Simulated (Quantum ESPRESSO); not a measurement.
Band-structure run, with input and output: Ge (part 2 of 4)

Ge (P6₃mc, 4 atoms in the cell); Kohn-Sham DFT of a periodic cell, r2SCAN, SG15 PBE 1.2, no spin polarisation (Quantum ESPRESSO 7.5); cutoff 952.4 eV, 8×8×3 k-mesh, fermi-dirac of 0.05 eV. The structure derives from a Materials Project entry.

Geometry of the input (Å; fractional positions):
```
4.0504  0.0000  0.0000
-2.0252  3.5078  0.0000
0.0000  0.0000  10.9934
Ge 0.6667  0.3333  0.4148
Ge 0.3333  0.6667  0.9148
Ge 0.0000  0.0000  0.4775
Ge 0.0000  0.0000  0.9775
```

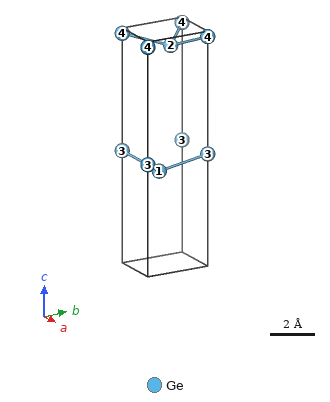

The structure as given in the input (ball-and-stick view of the cell of the calculation, seen slightly off an axis; atoms are numbered from 1 in the order of the input). An atom can appear more than once, as a periodic image.

What the program printed, continued:
```
   -20.2269 -20.2269 -20.2252 -20.2252 -20.1653 -20.1652 -20.1105 -20.1104
   -20.0996 -20.0996 -20.0221 -20.0221 -19.9717 -19.9717 -19.9716 -19.9716
   -19.8813 -19.8813 -19.8631 -19.8631  -7.0838  -7.0550  -1.2347  -1.2002
     1.6541   2.1288   2.5758   2.5993   5.9248   5.9844   6.2187   7.0092
     8.8176   9.8589  10.1220  10.2313  10.5244  11.1546

          k = 0.0000 0.3017 0.1284 ( 10425 PWs)   bands (ev):

   -20.2269 -20.2269 -20.2252 -20.2252 -20.1653 -20.1652 -20.1105 -20.1104
   -20.0996 -20.0996 -20.0221 -20.0221 -19.9717 -19.9717 -19.9716 -19.9716
   -19.8813 -19.8813 -19.8631 -19.8631  -7.0767  -7.0623  -1.2256  -1.2083
     1.7570   1.9920   2.5817   2.5934   5.9275   5.9550   6.4928   6.8810
     8.9557   9.4697  10.1497  10.2044  10.5609  10.7318

          k = 0.0000 0.3017-0.1284 ( 10425 PWs)   bands (ev):

   -20.2269 -20.2269 -20.2252 -20.2252 -20.1653 -20.1652 -20.1105 -20.1104
   -20.0996 -20.0996 -20.0221 -20.0221 -19.9717 -19.9717 -19.9716 -19.9716
   -19.8813 -19.8813 -19.8631 -19.8631  -7.0767  -7.0623  -1.2256  -1.2083
     1.7570   1.9920   2.5817   2.5934   5.9275   5.9549   6.4928   6.8810
     8.9557   9.4697  10.1497  10.2044  10.5609  10.7318

          k = 0.0000 0.4526 0.0000 ( 10448 PWs)   bands (ev):

   -20.2337 -20.2337 -20.2244 -20.2243 -20.1838 -20.1837 -20.0985 -20.0984
   -20.0979 -20.0978 -20.0003 -20.0003 -19.9864 -19.9863 -19.9750 -19.9749
   -19.8838 -19.8838 -19.8476 -19.8476  -6.2889  -6.2634  -2.8400  -2.8222
     2.1068   2.1322   2.2006   2.6142   5.2065   5.3603   6.0851   6.2746
     8.9292  10.8159  10.9684  11.3593  11.3694  12.0633

          k = 0.0000 0.4526 0.1284 ( 10426 PWs)   bands (ev):

   -20.2337 -20.2337 -20.2244 -20.2243 -20.1838 -20.1837 -20.0985 -20.0984
   -20.0979 -20.0979 -20.0003 -20.0003 -19.9863 -19.9863 -19.9750 -19.9749
   -19.8838 -19.8838 -19.8476 -19.8476  -6.2826  -6.2698  -2.8356  -2.8266
     2.1131   2.1258   2.2956   2.5016   5.2308   5.3076   6.1612   6.2490
     9.2615  10.1256  11.0600  11.2550  11.7479  11.9657

          k = 0.0000 0.4526-0.1284 ( 10426 PWs)   bands (ev):

   -20.2337 -20.2337 -20.2244 -20.2243 -20.1838 -20.1837 -20.0985 -20.0984
   -20.0979 -20.0979 -20.0003 -20.0003 -19.9863 -19.9863 -19.9750 -19.9749
   -19.8838 -19.8838 -19.8476 -19.8476  -6.2826  -6.2698  -2.8356  -2.8266
     2.1131   2.1258   2.2956   2.5016   5.2308   5.3076   6.1612   6.2490
     9.2615  10.1256  11.0600  11.2550  11.7479  11.9657

          k = 0.0000-0.6034 0.0000 ( 10440 PWs)   bands (ev):

   -20.2357 -20.2357 -20.2189 -20.2189 -20.1955 -20.1955 -20.0996 -20.0996
   -20.0949 -20.0949 -19.9978 -19.9977 -19.9908 -19.9908 -19.9644 -19.9644
   -19.8889 -19.8888 -19.8421 -19.8421  -5.6794  -5.6654  -3.7451  -3.7328
     1.9383   1.9642   2.7230   2.9043   4.7179   4.9441   5.9034   5.9823
     9.5131  10.0829  11.1109  11.3882  11.6574  11.9114

          k = 0.0000-0.6034 0.1284 ( 10432 PWs)   bands (ev):

   -20.2357 -20.2357 -20.2189 -20.2189 -20.1955 -20.1955 -20.0996 -20.0996
   -20.0949 -20.0949 -19.9978 -19.9977 -19.9908 -19.9908 -19.9644 -19.9644
   -19.8888 -19.8888 -19.8421 -19.8421  -5.6759  -5.6689  -3.7422  -3.7360
     1.9447   1.9577   2.7740   2.8656   4.7444   4.8561   5.9324   5.9678
     9.8203  10.1357  11.2315  11.4444  11.5022  11.6325

          k = 0.1306 0.0754 0.0000 ( 10433 PWs)   bands (ev):

   -20.2166 -20.2166 -20.2162 -20.2162 -20.1489 -20.1488 -20.1280 -20.1280
   -20.1145 -20.1145 -20.0460 -20.0460 -19.9485 -19.9485 -19.9481 -19.9480
   -19.8909 -19.8909 -19.8858 -19.8858  -7.6012  -7.5712  -0.0924   0.1739
     2.0952   2.3499   3.1897   3.2079   5.8485   5.9406   6.0152   7.6012
     8.1487   8.4234   8.8243   8.8611  10.6419  10.8186

          k = 0.1306 0.0754 0.1284 ( 10408 PWs)   bands (ev):

   -20.2166 -20.2166 -20.2162 -20.2162 -20.1489 -20.1489 -20.1280 -20.1280
   -20.1145 -20.1145 -20.0460 -20.0460 -19.9485 -19.9485 -19.9481 -19.9480
   -19.8909 -19.8909 -19.8858 -19.8858  -7.5938  -7.5788  -0.0263   0.1071
     2.1428   2.2671   3.1942   3.2033   5.8471   5.8583   6.4892   7.2783
     8.1546   8.2445   8.8334   8.8518  10.6260  10.6814

          k = 0.1306 0.0754-0.1284 ( 10408 PWs)   bands (ev):

   -20.2166 -20.2166 -20.2162 -20.2162 -20.1489 -20.1489 -20.1280 -20.1280
   -20.1145 -20.1145 -20.0460 -20.0460 -19.9485 -19.9485 -19.9481 -19.9480
   -19.8909 -19.8909 -19.8858 -19.8858  -7.5938  -7.5788  -0.0263   0.1071
     2.1428   2.2671   3.1942   3.2033   5.8472   5.8583   6.4892   7.2783
     8.1546   8.2445   8.8334   8.8518  10.6260  10.6814

          k = 0.1306 0.2263 0.0000 ( 10412 PWs)   bands (ev):

   -20.2276 -20.2276 -20.2210 -20.2210 -20.1601 -20.1600 -20.1193 -20.1193
   -20.0948 -20.0948 -20.0323 -20.0323 -19.9675 -19.9675 -19.9650 -19.9649
   -19.8878 -19.8878 -19.8638 -19.8638  -7.2537  -7.2244  -0.7944  -0.7264
     1.6672   2.1244   2.4929   2.5056   6.1144   6.8759   6.9469   6.9506
     7.8734   8.4903  10.0318  10.1971  10.2010  11.0176

          k = 0.1306 0.2263 0.1284 ( 10409 PWs)   bands (ev):

   -20.2276 -20.2276 -20.2210 -20.2210 -20.1601 -20.1600 -20.1193 -20.1193
   -20.0948 -20.0948 -20.0323 -20.0323 -19.9675 -19.9675 -19.9650 -19.9649
   -19.8878 -19.8878 -19.8638 -19.8638  -7.2464  -7.2318  -0.7763  -0.7423
     1.7635   1.9891   2.4963   2.5029   6.3731   6.7465   6.9566   6.9673
     7.9567   8.2724  10.0910  10.1623  10.2107  10.4836

          k = 0.1306 0.2263-0.1284 ( 10409 PWs)   bands (ev):

   -20.2276 -20.2276 -20.2210 -20.2210 -20.1601 -20.1600 -20.1193 -20.1193
   -20.0948 -20.0948 -20.0323 -20.0323 -19.9675 -19.9675 -19.9650 -19.9649
   -19.8878 -19.8878 -19.8638 -19.8638  -7.2464  -7.2318  -0.7763  -0.7423
     1.7635   1.9891   2.4963   2.5029   6.3731   6.7465   6.9566   6.9673
     7.9567   8.2724  10.0910  10.1623  10.2107  10.4836

          k = 0.1306 0.3771 0.0000 ( 10425 PWs)   bands (ev):

   -20.2403 -20.2403 -20.2204 -20.2204 -20.1771 -20.1770 -20.1075 -20.1075
   -20.0775 -20.0775 -20.0161 -20.0160 -19.9834 -19.9834 -19.9757 -19.9756
   -19.8944 -19.8944 -19.8406 -19.8406  -6.5846  -6.5572  -2.2146  -2.2046
     1.6780   1.6907   2.0762   2.5419   5.7807   5.9245   7.0284   7.2687
     8.6933   9.7482  10.0354  10.3729  10.7973  11.9982

          k = 0.1306 0.3771 0.1284 ( 10411 PWs)   bands (ev):

   -20.2403 -20.2403 -20.2204 -20.2204 -20.1771 -20.1771 -20.1075 -20.1075
   -20.0775 -20.0775 -20.0161 -20.0160 -19.9834 -19.9834 -19.9757 -19.9757
   -19.8944 -19.8944 -19.8406 -19.8406  -6.5778  -6.5641  -2.2120  -2.2070
     1.6827   1.6892   2.1769   2.4082   5.8368   5.9092   7.1069   7.2268
     8.9329   9.5024  10.0607  10.2231  10.8205  11.2204

          k = 0.1306 0.3771-0.1284 ( 10411 PWs)   bands (ev):

   -20.2403 -20.2403 -20.2204 -20.2204 -20.1771 -20.1771 -20.1075 -20.1075
   -20.0775 -20.0775 -20.0161 -20.0160 -19.9834 -19.9834 -19.9757 -19.9757
   -19.8944 -19.8944 -19.8406 -19.8406  -6.5778  -6.5641  -2.2120  -2.2070
     1.6826   1.6893   2.1769   2.4082   5.8368   5.9092   7.1069   7.2268
     8.9329   9.5024  10.0607  10.2231  10.8205  11.2204

          k = 0.1306 0.5280 0.0000 ( 10430 PWs)   bands (ev):

   -20.2472 -20.2472 -20.2139 -20.2138 -20.1928 -20.1928 -20.0962 -20.0961
   -20.0802 -20.0802 -20.0039 -20.0039 -19.9929 -19.9929 -19.9667 -19.9667
   -19.9080 -19.9080 -19.8268 -19.8268  -5.7446  -5.7241  -3.5569  -3.5433
     1.2495   1.2682   2.8084   3.1415   4.8559   5.0553   6.9621   7.0451
     9.3477   9.8765  10.1892  11.0092  11.8481  12.2786

          k = 0.1306 0.5280 0.1284 ( 10428 PWs)   bands (ev):

   -20.2472 -20.2472 -20.2139 -20.2138 -20.1928 -20.1928 -20.0962 -20.0962
   -20.0802 -20.0802 -20.0039 -20.0039 -19.9929 -19.9929 -19.9667 -19.9667
   -19.9080 -19.9080 -19.8268 -19.8268  -5.7395  -5.7293  -3.5535  -3.5467
     1.2539   1.2633   2.8896   3.0568   4.8903   4.9924   6.9942   7.0335
     9.5036   9.7138  10.4346  11.1857  11.6784  12.2325

          k = 0.1306 0.5280-0.1284 ( 10428 PWs)   bands (ev):

   -20.2472 -20.2472 -20.2139 -20.2138 -20.1928 -20.1928 -20.0962 -20.0962
   -20.0802 -20.0802 -20.0039 -20.0039 -19.9929 -19.9929 -19.9667 -19.9667
   -19.9080 -19.9080 -19.8268 -19.8268  -5.7395  -5.7293  -3.5535  -3.5467
     1.2539   1.2633   2.8896   3.0568   4.8903   4.9924   6.9942   7.0335
     9.5036   9.7138  10.4346  11.1857  11.6784  12.2325

          k = 0.1306-0.5280 0.0000 ( 10430 PWs)   bands (ev):

   -20.2472 -20.2472 -20.2139 -20.2138 -20.1928 -20.1928 -20.0962 -20.0961
   -20.0802 -20.0802 -20.0039 -20.0039 -19.9929 -19.9929 -19.9667 -19.9667
   -19.9080 -19.9080 -19.8268 -19.8268  -5.7446  -5.7241  -3.5569  -3.5433
     1.2495   1.2682   2.8084   3.1415   4.8559   5.0553   6.9621   7.0451
     9.3477   9.8765  10.1892  11.0092  11.8481  12.2786

          k = 0.1306-0.5280 0.1284 ( 10428 PWs)   bands (ev):

   -20.2472 -20.2472 -20.2139 -20.2138 -20.1928 -20.1928 -20.0962 -20.0962
   -20.0802 -20.0802 -20.0039 -20.0039 -19.9929 -19.9929 -19.9667 -19.9667
   -19.9080 -19.9080 -19.8268 -19.8268  -5.7395  -5.7293  -3.5535  -3.5467
     1.2539   1.2633   2.8896   3.0568   4.8903   4.9924   6.9942   7.0335
     9.5036   9.7138  10.4346  11.1857  11.6784  12.2325

          k = 0.1306-0.5280-0.1284 ( 10428 PWs)   bands (ev):

   -20.2472 -20.2472 -20.2139 -20.2138 -20.1928 -20.1928 -20.0962 -20.0962
   -20.0802 -20.0802 -20.0039 -20.0039 -19.9929 -19.9929 -19.9667 -19.9667
   -19.9080 -19.9080 -19.8268 -19.8268  -5.7395  -5.7293  -3.5535  -3.5467
     1.2539   1.2633   2.8896   3.0568   4.8903   4.9924   6.9942   7.0335
     9.5036   9.7138  10.4346  11.1857  11.6784  12.2325

          k = 0.1306-0.3771 0.0000 ( 10425 PWs)   bands (ev):

   -20.2403 -20.2403 -20.2204 -20.2204 -20.1771 -20.1770 -20.1075 -20.1075
   -20.0775 -20.0775 -20.0161 -20.0160 -19.9834 -19.9834 -19.9757 -19.9756
   -19.8944 -19.8944 -19.8406 -19.8406  -6.5846  -6.5572  -2.2146  -2.2046
     1.6780   1.6907   2.0762   2.5419   5.7807   5.9245   7.0284   7.2687
     8.6933   9.7482  10.0354  10.3729  10.7973  11.9982

          k = 0.1306-0.3771 0.1284 ( 10411 PWs)   bands (ev):

   -20.2403 -20.2403 -20.2204 -20.2204 -20.1771 -20.1771 -20.1075 -20.1075
   -20.0775 -20.0775 -20.0161 -20.0160 -19.9834 -19.9834 -19.9757 -19.9757
   -19.8944 -19.8944 -19.8406 -19.8406  -6.5778  -6.5641  -2.2120  -2.2070
     1.6826   1.6893   2.1769   2.4082   5.8368   5.9092   7.1069   7.2268
     8.9329   9.5024  10.0607  10.2231  10.8205  11.2204

          k = 0.1306-0.3771-0.1284 ( 10411 PWs)   bands (ev):

   -20.2403 -20.2403 -20.2204 -20.2204 -20.1771 -20.1771 -20.1075 -20.1075
   -20.0775 -20.0775 -20.0161 -20.0160 -19.9834 -19.9834 -19.9757 -19.9757
   -19.8944 -19.8944 -19.8406 -19.8406  -6.5778  -6.5641  -2.2120  -2.2070
     1.6827   1.6892   2.1769   2.4082   5.8368   5.9092   7.1069   7.2268
     8.9329   9.5024  10.0607  10.2231  10.8205  11.2204

          k = 0.1306-0.2263 0.0000 ( 10412 PWs)   bands (ev):

   -20.2276 -20.2276 -20.2210 -20.2210 -20.1601 -20.1600 -20.1193 -20.1193
   -20.0948 -20.0948 -20.0323 -20.0323 -19.9675 -19.9675 -19.9650 -19.9649
   -19.8878 -19.8878 -19.8638 -19.8638  -7.2537  -7.2244  -0.7944  -0.7264
     1.6672   2.1244   2.4929   2.5056   6.1144   6.8759   6.9469   6.9506
     7.8734   8.4903  10.0318  10.1971  10.2010  11.0176

          k = 0.1306-0.2263 0.1284 ( 10409 PWs)   bands (ev):

   -20.2276 -20.2276 -20.2210 -20.2210 -20.1601 -20.1600 -20.1193 -20.1193
   -20.0948 -20.0948 -20.0323 -20.0323 -19.9675 -19.9675 -19.9650 -19.9649
   -19.8878 -19.8878 -19.8638 -19.8638  -7.2464  -7.2318  -0.7763  -0.7423
     1.7635   1.9891   2.4963   2.5029   6.3731   6.7465   6.9566   6.9673
     7.9567   8.2724  10.0910  10.1623  10.2107  10.4836

          k = 0.1306-0.2263-0.1284 ( 10409 PWs)   bands (ev):

   -20.2276 -20.2276 -20.2210 -20.2210 -20.1601 -20.1600 -20.1193 -20.1193
   -20.0948 -20.0948 -20.0323 -20.0323 -19.9675 -19.9675 -19.9650 -19.9649
   -19.8878 -19.8878 -19.8638 -19.8638  -7.2464  -7.2318  -0.7763  -0.7423
     1.7635   1.9891   2.4963   2.5029   6.3731   6.7465   6.9566   6.9673
     7.9567   8.2724  10.0911  10.1623  10.2107  10.4836

          k = 0.1306-0.0754 0.0000 ( 10433 PWs)   bands (ev):

   -20.2166 -20.2166 -20.2162 -20.2162 -20.1489 -20.1488 -20.1280 -20.1280
   -20.1145 -20.1145 -20.0460 -20.0460 -19.9485 -19.9485 -19.9481 -19.9480
   -19.8909 -19.8909 -19.8858 -19.8858  -7.6012  -7.5712  -0.0924   0.1739
     2.0952   2.3499   3.1897   3.2079   5.8485   5.9406   6.0152   7.6012
     8.1487   8.4234   8.8243   8.8611  10.6419  10.8186

          k = 0.1306-0.0754 0.1284 ( 10408 PWs)   bands (ev):

   -20.2166 -20.2166 -20.2162 -20.2162 -20.1489 -20.1489 -20.1280 -20.1280
   -20.1145 -20.1145 -20.0460 -20.0460 -19.9485 -19.9485 -19.9481 -19.9480
   -19.8909 -19.8909 -19.8858 -19.8858  -7.5938  -7.5788  -0.0263   0.1071
     2.1428   2.2671   3.1942   3.2033   5.8472   5.8583   6.4892   7.2783
     8.1546   8.2445   8.8334   8.8518  10.6260  10.6814

          k = 0.1306-0.0754-0.1284 ( 10408 PWs)   bands (ev):

   -20.2166 -20.2166 -20.2162 -20.2162 -20.1489 -20.1489 -20.1280 -20.1280
   -20.1145 -20.1145 -20.0460 -20.0460 -19.9485 -19.9485 -19.9481 -19.9480
   -19.8909 -19.8909 -19.8858 -19.8858  -7.5938  -7.5788  -0.0263   0.1071
     2.1428   2.2671   3.1942   3.2033   5.8471   5.8583   6.4892   7.2783
     8.1546   8.2445   8.8334   8.8518  10.6260  10.6814

          k = 0.2613 0.1509 0.0000 ( 10412 PWs)   bands (ev):

   -20.2269 -20.2269 -20.2252 -20.2252 -20.1653 -20.1652 -20.1105 -20.1104
   -20.0996 -20.0996 -20.0221 -20.0221 -19.9717 -19.9717 -19.9716 -19.9716
   -19.8813 -19.8813 -19.8631 -19.8631  -7.0838  -7.0550  -1.2347  -1.2002
     1.6541   2.1288   2.5758   2.5993   5.9248   5.9844   6.2187   7.0092
     8.8176   9.8589  10.1220  10.2313  10.5244  11.1546

          k = 0.2613 0.1509 0.1284 ( 10425 PWs)   bands (ev):

   -20.2269 -20.2269 -20.2252 -20.2252 -20.1653 -20.1652 -20.1105 -20.1104
   -20.0996 -20.0996 -20.0221 -20.0221 -19.9717 -19.9717 -19.9716 -19.9716
   -19.8813 -19.8813 -19.8631 -19.8631  -7.0767  -7.0623  -1.2256  -1.2083
     1.7570   1.9920   2.5817   2.5934   5.9275   5.9549   6.4928   6.8810
     8.9557   9.4697  10.1497  10.2044  10.5609  10.7318

          k = 0.2613 0.1509-0.1284 ( 10425 PWs)   bands (ev):

   -20.2269 -20.2269 -20.2252 -20.2252 -20.1653 -20.1652 -20.1105 -20.1104
   -20.0996 -20.0996 -20.0221 -20.0221 -19.9717 -19.9717 -19.9716 -19.9716
   -19.8813 -19.8813 -19.8631 -19.8631  -7.0767  -7.0623  -1.2256  -1.2083
     1.7570   1.9920   2.5817   2.5934   5.9275   5.9550   6.4928   6.8810
     8.9557   9.4697  10.1497  10.2044  10.5609  10.7318

          k = 0.2613 0.3017 0.0000 ( 10425 PWs)   bands (ev):

   -20.2403 -20.2403 -20.2204 -20.2204 -20.1771 -20.1770 -20.1075 -20.1075
   -20.0775 -20.0775 -20.0161 -20.0160 -19.9834 -19.9834 -19.9757 -19.9756
   -19.8944 -19.8944 -19.8406 -19.8406  -6.5846  -6.5572  -2.2146  -2.2046
     1.6780   1.6907   2.0762   2.5419   5.7807   5.9245   7.0284   7.2687
     8.6933   9.7482  10.0354  10.3729  10.7973  11.9982

          k = 0.2613 0.3017 0.1284 ( 10411 PWs)   bands (ev):

   -20.2403 -20.2403 -20.2204 -20.2204 -20.1771 -20.1771 -20.1075 -20.1075
   -20.0775 -20.0775 -20.0161 -20.0160 -19.9834 -19.9834 -19.9757 -19.9757
   -19.8944 -19.8944 -19.8406 -19.8406  -6.5778  -6.5641  -2.2120  -2.2070
     1.6826   1.6893   2.1769   2.4082   5.8368   5.9092   7.1069   7.2268
     8.9329   9.5024  10.0607  10.2231  10.8205  11.2204

          k = 0.2613 0.3017-0.1284 ( 10411 PWs)   bands (ev):
```

Time and hardware: the r2SCAN band structure behind this (4 atoms in its input) took 43 min of wall time on 2 MPI ranks of Arm Neoverse V1. The host was shared with other jobs, which can slow a run.
